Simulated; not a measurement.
Na2Te

```xyz
12
Lattice="7.2469 0.0000 0.0000 0.0000 7.2469 0.0000 0.0000 0.0000 7.2469" Properties=species:S:1:pos:R:3 pbc="T T T"
Na    1.8117    1.8117    1.8117
Na    5.4351    5.4351    1.8117
Na    5.4351    1.8117    5.4351
Na    1.8117    5.4351    5.4351
Na    5.4351    1.8117    1.8117
Na    1.8117    5.4351    1.8117
Na    1.8117    1.8117    5.4351
Na    5.4351    5.4351    5.4351
Te    0.0000    0.0000    0.0000
Te    3.6234    3.6234    0.0000
Te    3.6234    0.0000    3.6234
Te    0.0000    3.6234    3.6234
```

Space group Fm-3m; a cell that goes back to a database of computed crystals (as listed there, or changed since), not necessarily the ambient phase; started from the database structure prototype, which need not be the ambient phase.

Theory: DFT, PBEsol, plane waves, PAW.

> What can the converged valence pseudo-density and electron localisation function tell about the bonding?

Na–Te (3.14 Å): ρ is about 0.16 e/Å³ halfway, with its minimum of 0.08 e/Å³ about 1.2 Å from Na; the ELF peaks at about 0.75 in the valence shell of Te, 1.4 Å from its nucleus, and is about 0.70 at the midpoint.

> Metal or insulator at this level of theory?

It is gapped, with a Kohn–Sham gap of 2.0 eV at the computed k-points (the band edges may lie off the mesh, which would make the gap smaller).

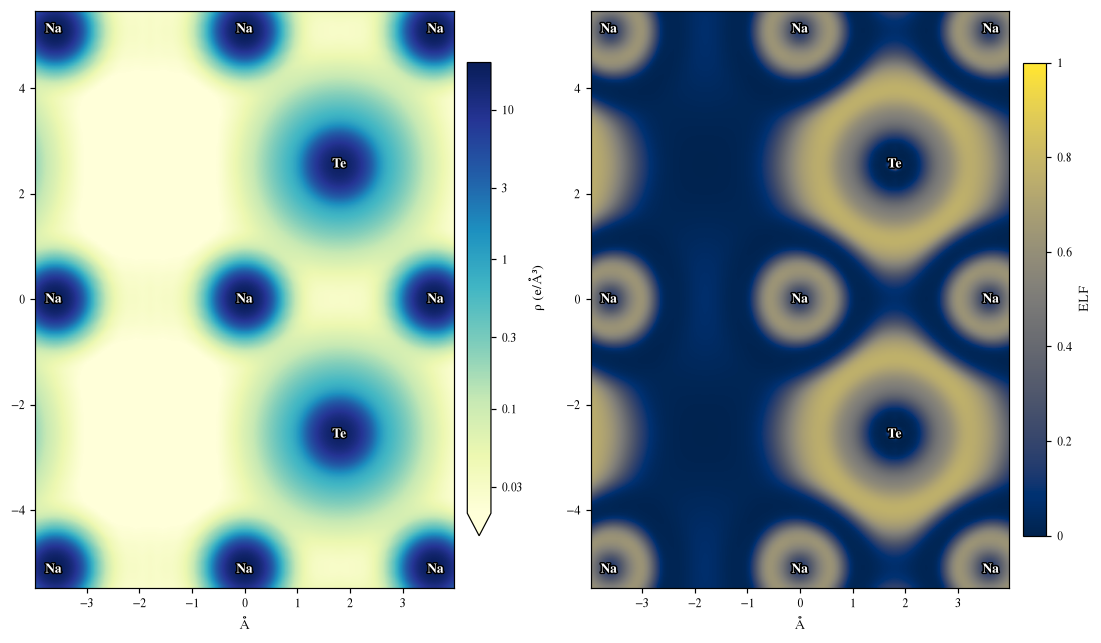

Computed valence pseudo-density and electron localisation function on the (101) plane of the conventional cell, in this order. 

Core electrons are frozen (PAW), and the valence fields are smoothed inside the atomic spheres.

Run time: the PBEsol relaxation behind this (3 atoms in its input) took 3.7 s on 2 threads of Arm Neoverse V2, with a peak memory of 0.36 GiB. Launch command: `dft run input.yaml --threads 2 --pin off --max-ram 2211MiB --backend cpu --events-out ev --progress --plain --runs-dir out`. The host was shared, so the time is rough. The program was a development build.
